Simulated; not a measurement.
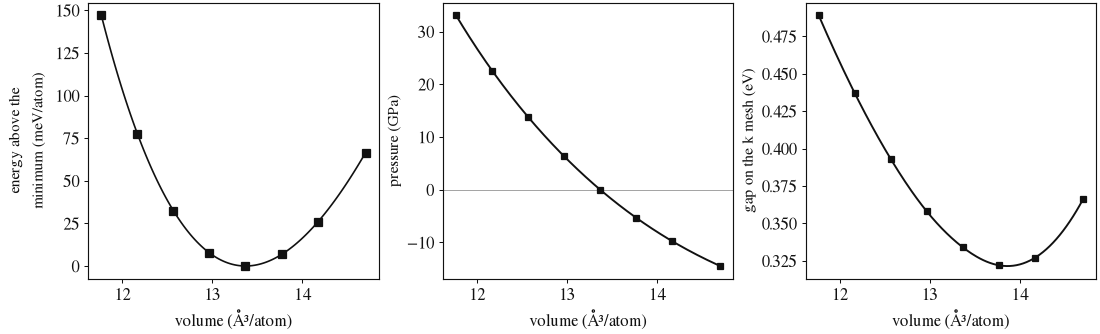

How it was computed, with an electronic-structure code: third-order Birch-Murnaghan fit to density functional energies at scaled volumes of the given relaxed cell, shape and atoms relaxed at each volume (as far as symmetry leaves them free); energies count from the fitted minimum; plane waves with PAW datasets, Γ-centred k mesh. Level: PBE, no spin polarisation.

wave cutoff 420 eV; k mesh 10×10×6; occupations Gaussian; smearing width 0.02 eV.

Cell as given: a = 3.692 Å, b = 3.884 Å, c = 6.525 Å, α = 90.00°, β = 90.00°, γ = 90.00°; 7 atoms.

Figure. Energy above the minimum, pressure and gap on the k mesh against volume for Ta₂O₅, space group Pmmm (No. 47).

A third-order Birch–Murnaghan fit gives V0 = 13.37 Å³/atom, B0 = 191 GPa and B′ = 4.7. The energy above the minimum is 147.0 meV/atom at volume 11.765 Å³/atom and 66.4 meV/atom at 14.706 Å³/atom; the lowest computed point is at volume 13.369 Å³/atom (0.0 meV/atom). The pressure falls from 33.06 GPa at volume 11.765 Å³/atom to −14.49 GPa at 14.706 Å³/atom, and changes sign near 13.37 Å³/atom. The gap on the k mesh stays open and runs from 0.489 eV at volume 11.765 Å³/atom to 0.366 eV at 14.706 Å³/atom, with its least value, 0.322 eV, at 13.770 Å³/atom.

Keep in mind: a crossing between the sampled k points may be missed.

One of the inputs:
```
crystal:
  lattice:
    - [3.6917072162, 0.0, 0.0]
    - [0.0, 3.8842073566, 0.0]
    - [0.0, 0.0, 6.5212862793]
  atoms:
    - { symbol: Ta, position: [0.5, 0.0, 0.5] }
    - { symbol: Ta, position: [0.0, 0.0, 0.0] }
    - { symbol: O, position: [0.0, 0.0, 0.3203478316] }
    - { symbol: O, position: [0.0, 0.0, 0.6796521684] }
    - { symbol: O, position: [0.5, 0.5, 0.5] }
    - { symbol: O, position: [0.5, 0.0, 0.0] }
    - { symbol: O, position: [0.0, 0.5, 0.0] }
basis:
  ecutwfc: 420
kpoints:
  mp_grid: { grid: [10, 10, 6] }
hamiltonian:
  xc: pbe
scf:
  occupations: { method: gaussian, width: 0.02 }
output:
  forces: true
  stress: true
  eigenvalues: true
relax:
  adjacent_minimum: "off"
  f_tol: 0.005
  max_steps: 80
  cell: { stress_tol: 0.05 }
```

Run as:
```bash
dft run input.yaml --threads 2 --pin off --max-ram 5120MiB --backend cpu --events-out ev --progress --plain --runs-dir out
```

Wall time of the runs with 7 atoms in the input, where recorded: PBE cell relaxation, 44 s; PBE fixed-volume relaxation (7 runs), 54 to 93 s each. They ran on 2 threads of Arm Neoverse V2. Each time covers all that its run computed. The hosts were shared, and the program was a development build.
